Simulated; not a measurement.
ZrAl$_{3}$

Input

```
crystal:
  lattice:
    - [-1.99965, 1.99965, 8.64150047]
    - [1.99965, -1.99965, 8.64150047]
    - [1.99965, 1.99965, -8.64150047]
  atoms:
    - { symbol: Zr, position: [0.11886, 0.11886, 0.0] }
    - { symbol: Zr, position: [0.88114, 0.88114, 0.0] }
    - { symbol: Al, position: [0.5, 0.0, 0.5] }
    - { symbol: Al, position: [0.0, 0.5, 0.5] }
    - { symbol: Al, position: [0.75, 0.25, 0.5] }
    - { symbol: Al, position: [0.25, 0.75, 0.5] }
    - { symbol: Al, position: [0.37498, 0.37498, 0.0] }
    - { symbol: Al, position: [0.62502, 0.62502, 0.0] }
basis:
  ecutwfc: 420
kpoints:
  mp_grid: { grid: [12, 12, 12] }
hamiltonian:
  xc: pbe
scf:
  occupations: { method: gaussian, width: 0.1 }
output:
  forces: true
  stress: true
  eigenvalues: true
  write_density: true
  write_potential: true
  elf: true
  volumetric_format: npy
relax:
  adjacent_minimum: "off"
  f_tol: 0.01
  max_steps: 80
  cell: { stress_tol: 0.05 }
```

Command:

```sh
dft run input.yaml --threads 1 --pin off --max-ram 2560MiB --backend cpu --events-out ev --progress --plain --runs-dir out
```

Below, planes, directions and counts refer to the conventional cell (a = 4.02 Å, b = 4.02 Å, c = 17.32 Å, α = 90.00°, β = 90.00°, γ = 90.00°).

The fields are those of the relaxed geometry.

Space group I4/mmm.

All numbers below come from an electronic-structure code, DFT PBE, scalar-relativistic, plane waves, PAW.

The density is the valence pseudo-density of a PAW calculation; it isn't the true density close to the nuclei.

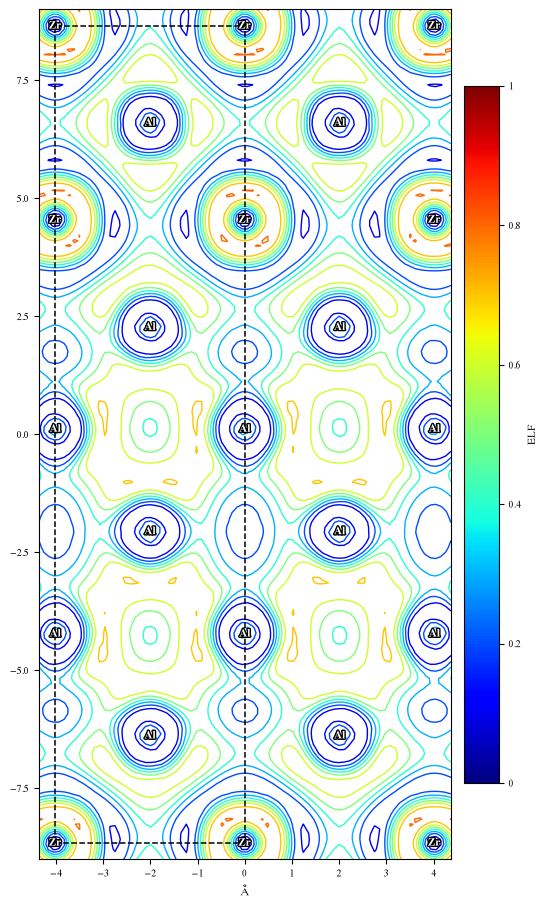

Figure 1. Electron localisation function on the (100) plane of the conventional cell.

### What do the fields say about this system?

The section cuts through Zr and Al sites. Al–Al (2.96 Å): the ELF peaks at about 0.65 between the atoms. Zr–Al (3.03 Å): the ELF peaks at about 0.65 in the valence shell of Al, 1.1 Å from its nucleus, and drops to about 0.15 between the two atoms. The features right at Zr lie inside the PAW spheres, where the map follows smoothed inner orbitals and isn't to be read closely.

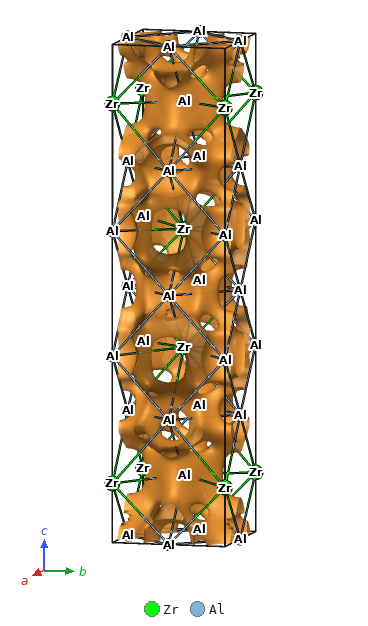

Figure 2. Isosurface of the electron localisation function at 0.6 (orange), seen slightly off an axis. Only the valence region is drawn (cores and ρ < 0.01 e/Å³ removed). Sticks mark near contacts.

### Describe the localisation domains.

The surface consists of one network that runs through the whole crystal, counted in one cell of 16 atoms. Regions shared between cells count once.


Al–Al (2.84 Å): the ELF peaks at about 0.70 between the atoms. Zr–Al (2.84 Å): the ELF peaks at about 0.60 in the valence shell of Al, 1.0 Å from its nucleus, and is about 0.30 at the midpoint.

### Does the calculation make it a metal, or give it a gap?

It is gapless in this calculation (a metal or semimetal).

Run time: the PBE cell relaxation behind this (8 atoms in its input) took 3.5 min (wall time) on one thread of Intel Xeon Platinum 8259CL (Skylake/Cascade Lake), with a peak memory of 0.83 GiB. The host was shared with other jobs. The program was a development build.
